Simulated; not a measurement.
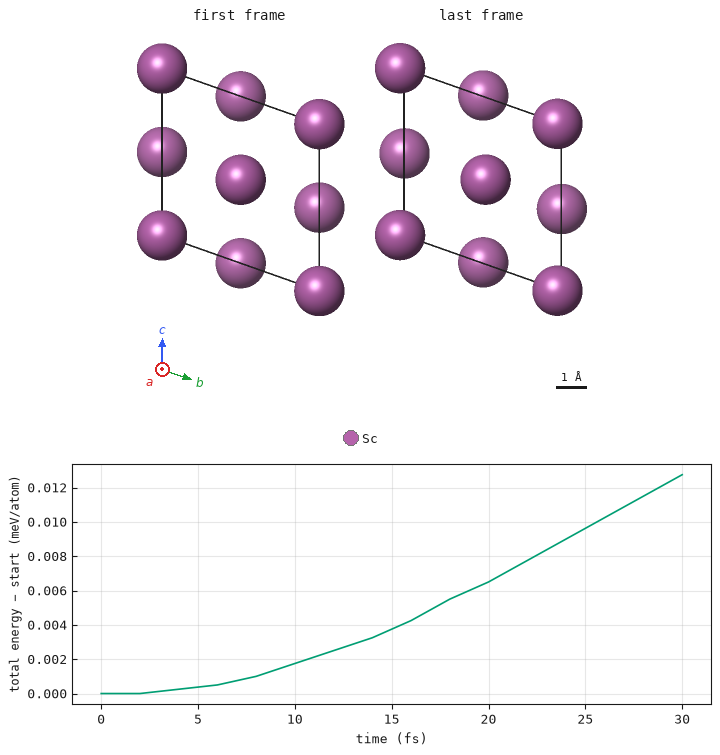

First-principles dynamics of a 4-atom cell of Sc (set up in Fm-3m), 30 fs long. The picture is a spheres-only view of the reduced simulation cell, seen along the a axis. Lengths and directions refer to the drawn axes.

Theory: DFT, PBEsol, PAW with the program's default frozen-core files, scalar-relativistic. Run with plane-wave cutoff 420 eV; k-point mesh 4 × 4 × 7; Fermi-Dirac smearing 0.08 eV; constant energy (NVE); velocities drawn for 300 K; time step 2 fs.

Input
```yaml
crystal:
  lattice:
    - [0.0, 4.6536924094, 4.6536924094]
    - [4.6536924094, 0.0, 4.6536924094]
    - [2.3268462047, 2.3268462047, 0.0]
  atoms:
    - { symbol: Sc, position: [0.0, 0.0, 0.0] }
    - { symbol: Sc, position: [0.0, 0.5, 0.0] }
    - { symbol: Sc, position: [0.5, 0.0, 0.0] }
    - { symbol: Sc, position: [0.5, 0.5, 0.0] }
kpoints:
  mp_grid: { grid: [4, 4, 7] }
scf:
  occupations: { method: fermi_dirac, width: 0.08 }
hamiltonian:
  xc: pbesol
  pseudopotentials: { kind: paw }
output:
  forces: true
  stress: true
md:
  timestep: 2.0
  n_steps: 15
  ensemble: nve
  temperature: 300
  initial_velocities: maxwell_boltzmann
  seed: 384101
```

Launched with:
```bash
dft run input.yaml --threads 2 --pin off --max-ram 4096MiB --backend cpu --events-out ev --progress --plain --runs-dir out
```

### Is this trajectory numerically sound?

The total energy stays between 0 and 0.013 meV per atom of its start. A straight-line fit has a slope that amounts to +0.013 meV per atom over 30 fs (under 0.1 % of the mean kinetic energy), and the ripple about it is under 0.1 % of the kinetic energy's fluctuation. With a drift under 2 % and a ripple under 7 %, the integration is accurate. The mean temperature in the second half is 199 K (standard deviation 32 K). The potential energy still changes at the end, so equilibrium isn't shown. The potential energy in the second half lies on average 9.8 meV per atom above the first frame. The mean pressure there is −2.8 GPa.

The run took 43 s on 2 threads of Intel(R) Xeon(R) 6975P-C (Granite Rapids), with other jobs on the host, peak memory 0.58 GiB.
